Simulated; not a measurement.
# Geometry relaxation, with input and output: Li₈Nb₈HO₂₄ (part 2 of 4)

Continued. System: Li₈Nb₈HO₂₄ (defect cell, 41 atoms in the cell). Method: DFT PBE, scalar-relativistic, plane waves, PAW, spin-polarised; cutoff 420 eV, 2×2×2 k-mesh, Gaussian smearing of 0.01 eV, collinear spins. The structure derives from an entry of the Crystallography Open Database.

## Output, continued
```
relax step   5: F+E_penalty+E_count = -51731.12707814 eV  Δ(F+E_penalty+E_count) = -1.210e-2 eV  max|allowed force component| = 6.459e-2 eV/Å  Δτ_max = 0.0303 Å  (12 SCF iters, accepted)
preconditioner: auto → Resta (q_TF=auto, 2.524 Å⁻¹)  ε∞=5.5  [insulator: Δε(μ)=1.164 eV  Ē_g=11.649 eV  σ=0.010 eV  W_gap=1.00  n_scr=110 (ndim 8)  ℏωp=24.7 eV  f_vac=0.018  D(μ)=0.00/eV (n_scr^D=0)  ε∞_Penn≈5.5]
spin=Collinear: Resta preconditioning applied to the charge; magnetization (m = ρ↑ − ρ↓) channel mixes plain (no charge-response kernel on spin).
SCF 6 converged in 9 iterations: F = -51731.130537 eV  dr2 = 5.05e-8
relax step   6: F+E_penalty+E_count = -51731.13053698 eV  Δ(F+E_penalty+E_count) = -3.459e-3 eV  max|allowed force component| = 1.152e-2 eV/Å  Δτ_max = 0.0341 Å  (9 SCF iters, dr2 threshold 7.60e-7 eV, accepted)
iter 1 solved again at ethr=1.82e-11 eV; its pass at ethr=3.10e-3 eV (dr2=4.97e-8 eV) is discarded
SCF iter   1: F=—  HF=-51731.130537 eV  |F-HF|=—  |Δ(HF+E_count)|=         —  Δρ=1.67e-6 (↑1.67e-6 ↓1.66e-6)  dr2=4.96e-8  dr2_m=1.30e-10  M=1.000 μB ∫|m|=1.059 μB  β_m=0.65  ethr=1.82e-11  ⟨swp⟩=1.0  Hψ=6720  notcnv=0
preconditioner: auto → Resta (q_TF=auto, 2.524 Å⁻¹)  ε∞=5.5  [insulator: Δε(μ)=1.169 eV  Ē_g=11.649 eV  σ=0.010 eV  W_gap=1.00  n_scr=110 (ndim 8)  ℏωp=24.7 eV  f_vac=0.018  D(μ)=0.00/eV (n_scr^D=0)  ε∞_Penn≈5.5]
spin=Collinear: Resta preconditioning applied to the charge; magnetization (m = ρ↑ − ρ↓) channel mixes plain (no charge-response kernel on spin).
SCF iter   2: F=-51731.130537 eV  HF=-51731.130537 eV  |F-HF|=2.23e-8  |Δ(HF+E_count)|=   2.42e-9  Δρ=1.24e-6 (↑1.22e-6 ↓1.24e-6)  dr2=2.68e-8  dr2_m=3.46e-11  M=1.000 μB ∫|m|=1.059 μB  ethr=1.82e-11  ⟨swp⟩=1.0  Hψ=7291  notcnv=0
SCF 7 converged in 2 iterations: F = -51731.130537 eV  dr2 = 2.68e-8
relax step   7: F+E_penalty+E_count = -51731.13053699 eV  Δ(F+E_penalty+E_count) = -1.447e-8 eV  max|allowed force component| = 1.153e-2 eV/Å  Δτ_max = 0.0000 Å  (2 SCF iters, accepted)
```

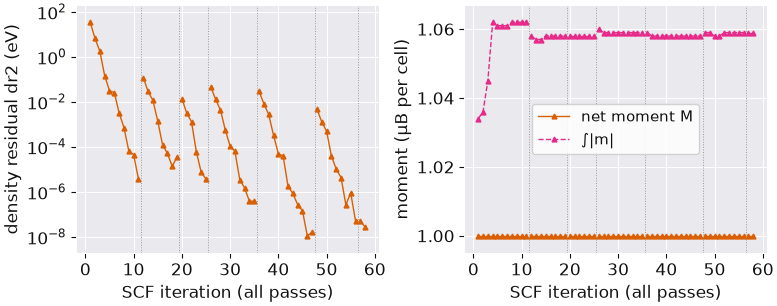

Fig. 1: Convergence of the self-consistent field: density residual dr2 and magnetic moment against the SCF iteration. The dotted lines part the SCF passes of the relaxation: geometry steps, rejected trials and re-solves on a re-selected basis. The 7 passes take 2 to 12 iterations each, 58 in all. The net moment stays at 1.0 μB per cell.

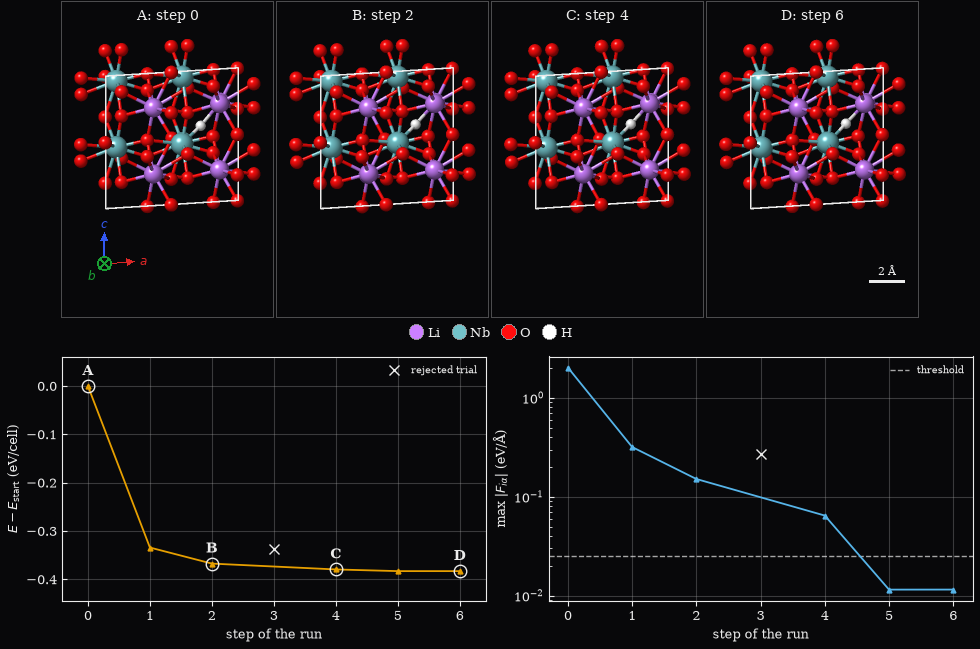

Fig. 2: Frames of the relaxation (ball-and-stick view of the cell of the calculation (origin shifted), with bonded neighbours outside it, along the b axis) above the curves, on which the letters mark them (the first geometry is step 0 here and step 1 in the log).

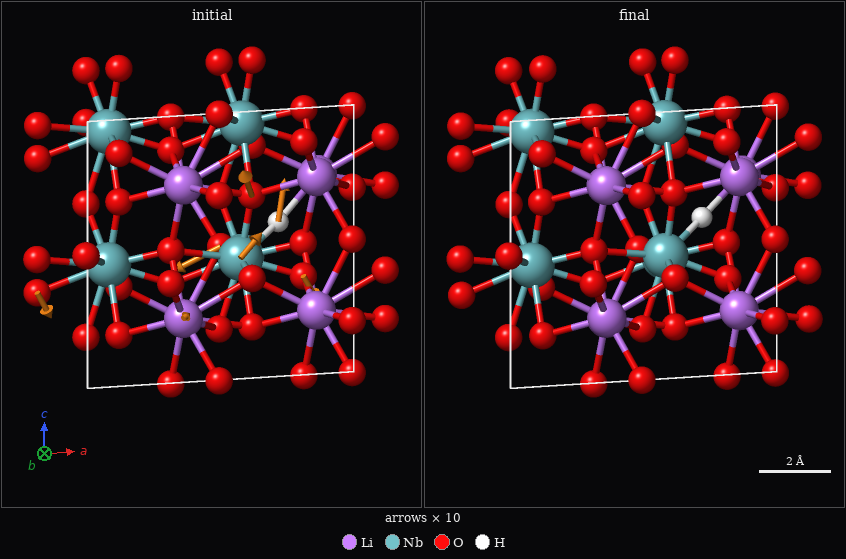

Fig. 3: Before (left) and after (right) the relaxation, at one scale (ball-and-stick view of the cell of the calculation (origin shifted), with bonded neighbours outside it, along the b axis). The orange arrows give the displacements, magnified 10 times. The largest move is that of O27, 0.16 Å. By element the largest moves are O 0.16 Å, H 0.13 Å, Nb 0.10 Å, Li 0.07 Å. The lattice vectors keep their values. Distances before and after: Li3–O27 2.309 → 2.176 Å, Li2–O18 2.269 → 2.175 Å, Li6–O24 2.158 → 2.076 Å, Nb9–O34 2.105 → 2.183 Å. Among the angles that change: Nb9–O24–Nb16 141.9° → 135.5°, Li1–H41–Nb9 173.1° → 179.2°, Li2–O18–Li7 120.3° → 125.8°. Over 6 geometry steps the energy falls by 0.383 eV per cell of the calculation. The largest force component goes from 2 to 0.012 eV/Å. The line search rejected the trial step at point 3 (counted from 0) and went back. (Atoms are counted from 1 in the order of the input.)

```
SCF converged after 2 iterations
Magnetization: 1.0000 μB (137.0000 up, 136.0000 down)
Absolute magnetization: 1.0611 μB (∫|ρ↑−ρ↓|, with the PAW one-centre terms)
Spin contamination: 0.0050 ħ² per cell (⟨S²⟩ above its minimum at these occupations)
Per-site moments (μB) at R_I (Å): [(0.001956978629455892, 0.8603566396863638), (0.0012084228708588469, 0.857899128819726), (0.0012414229729918597, 0.8577910823629824), (0.001255459775263116, 0.8575739446853381), (0.00020757089614001107, 0.8555264276685844), (-0.00011818381055093634, 0.8563932555844561), (-0.00011343252179659692, 0.8560699104382208), (-0.00012009792772114945, 0.8562775840788741), (0.03048654330247352, 0.7862796943728496), (0.0004276319244779899, 0.7761916653555158), (0.000408271649438643, 0.7761811956177109), (0.0003999808338112208, 0.7762142165261493), (0.00013218174299378533, 0.7762582623078024), (0.003644999852418074, 0.7731231262823124), (0.003734567015240643, 0.773085088653895), (0.0036303636879973667, 0.7731675728229428), (0.0003322781985885678, 0.7782706697646748), (0.101420765192666, 0.7862796943728496), (0.00027512132251289543, 0.7769565449856146), (0.0029929244572389577, 0.7761811956177109), (0.0003200664484713655, 0.7782694814245561), (0.0002815639222523382, 0.7768954692611019), (0.0030384868035774923, 0.7761916653555158), (0.10492239667337533, 0.7868130380345172), (0.000325396011838159, 0.7783565941847442), (0.002919054844892136, 0.7762142165261493), (0.10539058908020456, 0.7867909491915996), (0.00030395427401966866, 0.7769779621014942), (0.0003977044062102237, 0.7762582623078024), (0.00030279182880921577, 0.7778300589008506), (0.011904639137586158, 0.779116490362247), (0.006516900320399107, 0.7731675728229428), (0.0004152771891653379, 0.7763241770083672), (0.006521539384812833, 0.7731231262823124), (0.0002649811955752135, 0.7778540643770626), (0.011232938234901357, 0.7789938692836252), (0.0004005178597053807, 0.7762896888166692), (0.011294136781396812, 0.7790267492415428), (0.006644225926854458, 0.773085088653895), (0.0003211651987617121, 0.7779035946204709), (0.40871449909320734, 0.786760582769911)]
Free energy (F): -51731.130537 eV
Harris-Foulkes:  -51731.130537 eV  (|F-HF|=2.23e-8)
Internal energy: -51731.130537 eV  (E = F + TS)
E sigma→0 (E₀):  -51731.130537 eV
Fermi energy:    8.980175 eV
--- Per-component energies (eV) ---
  E_band       = -2157.273771
  E_kinetic    = 7545.570570
  E_local      = -17279.034268  (includes V_loc(G=0)·N_el)
  E_nonlocal   = 1802.645516
  E_hartree    = 5834.428982
  E_xc         = -3276.888665
  E_vxc        = -4093.013720  (∫ρ·V_xc dr)
  E_paw        = -28535.287338  (= ΣΔE_a)
  E_vpaw       = -1802.358831  (= ΣTr[D̂ρ^β])
  E_aug_tail   = 0.057874  (compensation charges beyond the density's cutoff)
  E_ewald      = -17822.623208
  E_smearing   = -0.000000  (= −TS)
  E_closure    = -0.000000  (closes the sum)
  Σ components = -51731.130537   (vs F -51731.130537, Δ=0.00e0)
--- Forces (eV/Å), atoms counted from 1 ---
  atom   1  Li     0.00080222    -0.00248426     0.00227336
  atom   2  Li    -0.00018791     0.00057038    -0.00230904
  atom   3  Li     0.00061260     0.00221015    -0.00154363
  atom   4  Li    -0.00043909    -0.00157143    -0.00164702
  atom   5  Li     0.00110038    -0.00013752     0.00157320
  atom   6  Li     0.00037648    -0.00196376     0.00353479
  atom   7  Li    -0.00301772     0.00007445     0.00426664
  atom   8  Li     0.00134783     0.00069613     0.00441675
  atom   9  Nb    -0.00163728    -0.00047126    -0.00198786
  atom  10  Nb     0.00483053     0.00296982    -0.00672007
  atom  11  Nb     0.00153632    -0.00254389    -0.00552933
  atom  12  Nb    -0.00339141     0.00273406    -0.00743651
  atom  13  Nb     0.00026314     0.00021193    -0.00872557
  atom  14  Nb     0.01152786    -0.00187199     0.00326971
  atom  15  Nb    -0.00484724    -0.00958537     0.00553867
  atom  16  Nb    -0.00415401     0.00941682     0.00474043
  atom  17  O      0.00209313     0.00214970     0.00096221
  atom  18  O      0.00093501    -0.00343726     0.00378635
  atom  19  O      0.00039946     0.00147329    -0.00027804
  atom  20  O     -0.00322148    -0.00295981    -0.00241619
  atom  21  O     -0.00321430     0.00064568     0.00012930
  atom  22  O     -0.00333046    -0.00009126     0.00068164
  atom  23  O      0.00406222    -0.00285705     0.00071023
  atom  24  O      0.00265393     0.00269978     0.00268920
  atom  25  O      0.00187155    -0.00325603     0.00043318
  atom  26  O     -0.00119880     0.00512396    -0.00093400
  atom  27  O     -0.00300003     0.00031925     0.00260855
  atom  28  O      0.00118898    -0.00163492    -0.00073665
  atom  29  O     -0.00022150    -0.00193689     0.00408219
  atom  30  O     -0.00166000    -0.00340275     0.00050051
  atom  31  O      0.00243703    -0.00161060     0.00178426
  atom  32  O      0.00319130    -0.00095401    -0.00708809
  atom  33  O     -0.00207609    -0.00173202     0.00157687
  atom  34  O     -0.00229865    -0.00104723    -0.00763985
  atom  35  O     -0.00201757     0.00379249     0.00028676
  atom  36  O     -0.00308367    -0.00296979    -0.00037683
  atom  37  O     -0.00044178     0.00266875     0.00176529
  atom  38  O     -0.00052322     0.00346183     0.00238445
  atom  39  O      0.00137722     0.00315028    -0.00675474
  atom  40  O      0.00388705     0.00040311    -0.00081622
  atom  41  H     -0.00252373     0.00374366     0.00893262
  max |Σ_I F_I| component: 1.25e-5 eV/Å
--- Band table (eV; the first three rows and the last of 16) ---
  k-point 0 ↑: bands = ["-47.2099", "-47.2047", "-47.2042", "-47.2021", "-47.1800", "-47.1794", "-47.1789", "-47.1153", "-35.6576", "-35.6572", "-35.6565", "-35.6317", "-35.6255", "-35.6251", "-35.6250", "-35.5999", "-23.5167", "-23.5165", "-23.5060", "-23.5005", "-23.4971", "-23.4969", "-23.4805", "-23.4803", "-23.4596", "-23.4498", "-23.4495", "-23.4059", "-23.3601", "-23.3597", "-23.3452", "-23.3252", "-23.3249", "-23.2911", "-23.2874", "-23.2871", "-23.2579", "-23.2556", "-23.2553", "-23.2019",
      "-9.9209", "-9.5933", "-9.5532", "-9.5527", "-9.2651", "-9.2619", "-9.2609", "-9.2325", "-9.2323", "-9.1512", "-9.1511", "-9.1503", "-8.5460", "-8.5263", "-8.5246", "-8.4669", "-8.4322", "-8.4304", "-8.4298", "-8.3740", "-8.3736", "-8.3603", "-8.2315", "-8.2308", "2.2320", "2.5504", "2.5506", "2.5514", "2.5983", "2.6356", "2.6358", "2.7294", "2.7296", "2.7573", "2.7580", "2.7838", "2.8641", "2.9175", "2.9177", "2.9571",
      "2.9575", "3.6599", "3.8727", "4.1228", "4.1236", "4.2528", "4.3789", "4.3795", "4.6061", "4.6225", "4.6236", "4.6657", "4.8724", "4.9512", "4.9520", "5.0744", "5.0754", "5.1190", "5.1312", "5.1315", "5.2295", "5.2752", "5.2760", "5.5712", "5.5721", "5.6425", "5.6600", "5.6910", "5.7306", "5.7309", "5.9053", "5.9055", "5.9165", "5.9643", "5.9648", "5.9697", "6.0402", "6.0403", "6.1004", "6.2103",
      "6.2107", "6.2738", "6.2920", "6.2926", "6.2958", "6.3053", "6.3055", "6.4296", "6.4472", "6.4812", "6.4819", "6.7374", "6.7387", "6.7651", "6.9437", "6.9444", "8.3956", "10.5905", "10.5909", "10.7033", "10.7043", "10.7435", "11.0689", "11.0776", "11.0785", "11.3270", "11.4689", "11.4691", "11.5545", "11.5839", "11.5847", "11.7243", "12.0258", "12.0264", "12.1105", "12.1111", "12.1549", "12.2114", "12.2950", "12.2953",
      "12.6018", "14.3375", "14.3408", "14.3562", "14.4261", "14.4264", "14.4970", "14.7827", "14.7844", "14.8227", "14.9716", "14.9718", "15.2623", "16.3556", "16.3606", "16.6510", "16.6516", "16.6973", "17.1547"]
  k-point 1 ↑: bands = ["-47.2090", "-47.2050", "-47.2041", "-47.2023", "-47.1802", "-47.1796", "-47.1788", "-47.1153", "-35.6576", "-35.6572", "-35.6565", "-35.6317", "-35.6255", "-35.6251", "-35.6250", "-35.5999", "-23.5144", "-23.5052", "-23.4997", "-23.4959", "-23.4883", "-23.4760", "-23.4655", "-23.4499", "-23.4335", "-23.4158", "-23.4152", "-23.4122", "-23.3883", "-23.3751", "-23.3682", "-23.3569", "-23.3287", "-23.3270", "-23.2953", "-23.2943", "-23.2738", "-23.2650", "-23.2638", "-23.2110",
      "-9.7296", "-9.6987", "-9.3766", "-9.3663", "-9.3559", "-9.3515", "-9.2014", "-9.1944", "-8.9753", "-8.9157", "-8.8893", "-8.8474", "-8.8423", "-8.8401", "-8.8175", "-8.7978", "-8.4988", "-8.4856", "-8.4408", "-8.4384", "-8.3871", "-8.3675", "-8.3093", "-8.2935", "2.3054", "2.5713", "2.5811", "2.5968", "2.6052", "2.6385", "2.7352", "2.7446", "2.8214", "2.9700", "3.0291", "3.1875", "3.2153", "3.2430", "3.3457", "3.3784",
      "3.4650", "3.4822", "3.7153", "3.7325", "3.9581", "4.0305", "4.0593", "4.0857", "4.2688", "4.3768", "4.4274", "4.4934", "4.5347", "4.5483", "4.7242", "4.7510", "4.9413", "4.9572", "5.0331", "5.2241", "5.2622", "5.2711", "5.4580", "5.5356", "5.5636", "5.6018", "5.6091", "5.6462", "5.7064", "5.7575", "5.8007", "5.8519", "5.9080", "5.9358", "5.9541", "5.9666", "6.0062", "6.0964", "6.1809", "6.1959",
      "6.2352", "6.2634", "6.3262", "6.3687", "6.3822", "6.3870", "6.5500", "6.5734", "6.6295", "6.6426", "6.6830", "6.6893", "6.6958", "6.7031", "6.8483", "6.8759", "8.3739", "10.6207", "10.7038", "10.8517", "10.8639", "10.8856", "10.9740", "11.0540", "11.1113", "11.1728", "11.4142", "11.5863", "11.5927", "11.6247", "11.6526", "11.6591", "11.7395", "12.0403", "12.0717", "12.0957", "12.1543", "12.1614", "12.1960", "12.1996",
      "12.6539", "14.2729", "14.3587", "14.4070", "14.5341", "14.5572", "14.5896", "14.6266", "14.7186", "15.4983", "15.6559", "15.7191", "15.8332", "15.8709", "15.9201", "15.9348", "16.1272", "16.4914", "16.7025"]
```

Time and hardware: the PBE relaxation behind this (41 atoms in its input) took 3.1 min of wall time on 8 threads of Intel Xeon at 2.5 GHz (Skylake/Cascade Lake), with a peak memory of 3.2 GiB. Launch command: `dft run input.yaml --threads 8 --pin off --max-ram 22528MiB --backend cpu --events-out ev --progress --plain --runs-dir out`. The host was shared, so the time is rough. The program was a development build.
